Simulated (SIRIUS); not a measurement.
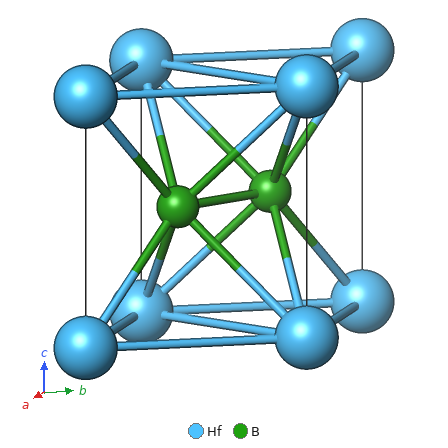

System: HfB₂, space group P6/mmm (No. 191). The picture shows the conventional cell.

Starting cell:
```yaml
crystal:
  lattice:
    - [3.14000, 0.00000, 0.00000]
    - [-1.57000, 2.71932, 0.00000]
    - [0.00000, 0.00000, 3.48000]
  atoms:
    - { symbol: Hf, position: [0.00000, 0.00000, 0.00000] }
    - { symbol: B, position: [0.66667, 0.33333, 0.50000] }
    - { symbol: B, position: [0.33333, 0.66667, 0.50000] }
```

Calculation (SIRIUS 7.10.0): plane-wave DFT, no spin polarisation; energies at scaled volumes of the given cell, shape and fractions fixed, counted from the fit's minimum, third-order Birch-Murnaghan fit. Level: AM05.

k mesh 5×5×4; occupations Fermi–Dirac; smearing width 0.05 eV; potentials dojo sr pbe 0.4.1 standard; wave cutoff 1054 eV; density cutoff 4214 eV.

What does the calculation give for the energy and pressure against volume? The volume takes the values 9.31, 9.51, 9.71, 9.90, 10.10, 10.30, 10.50 Å³/atom.

A third-order Birch–Murnaghan fit gives V0 = 9.76 Å³/atom, B0 = 264 GPa and B′ = 3.9. The energy is 18.73 meV/atom at volume 9.31 Å³/atom and 40.44 meV/atom at 10.50 Å³/atom; the lowest computed point is at volume 9.71 Å³/atom (0.28 meV/atom), in a single well. The pressure falls from 13.71 GPa at volume 9.31 Å³/atom to −16.65 GPa at 10.50 Å³/atom, and changes sign near 9.77 Å³/atom.

```csv
volume (Å³/atom),energy (meV/atom),pressure (GPa)
9.31,18.73,13.71
9.51,5.74,7.32
9.71,0.28,1.54
9.90,1.63,-3.70
10.10,9.15,-8.45
10.30,22.26,-12.75
10.50,40.44,-16.65
```

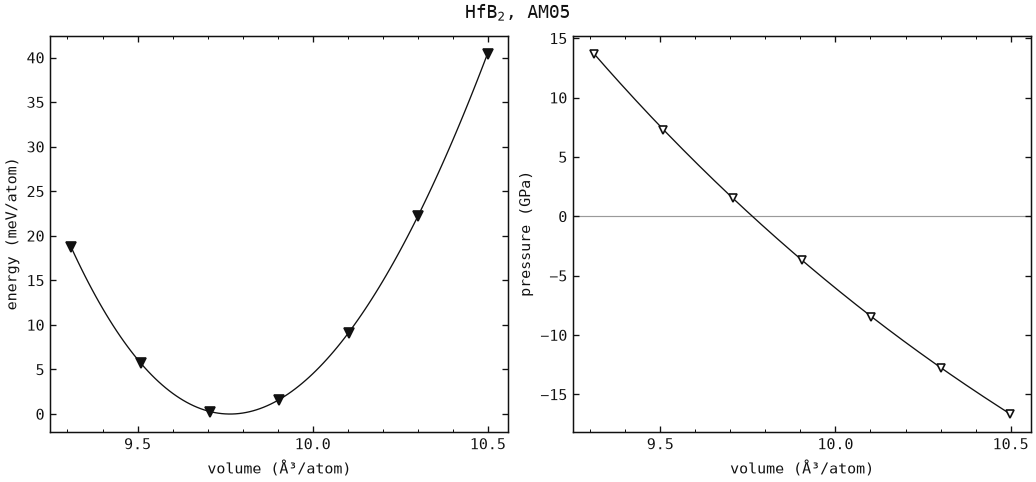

Keep in mind: coarse k mesh; the atomic fractions, and in a volume scan the shape, are frozen while scaling, which makes layered, chain and framework solids too stiff.

Cost: the SIRIUS run behind this (3 atoms in its input) took 98 s of wall time on one thread of Arm Neoverse V1. The host was shared with other jobs.
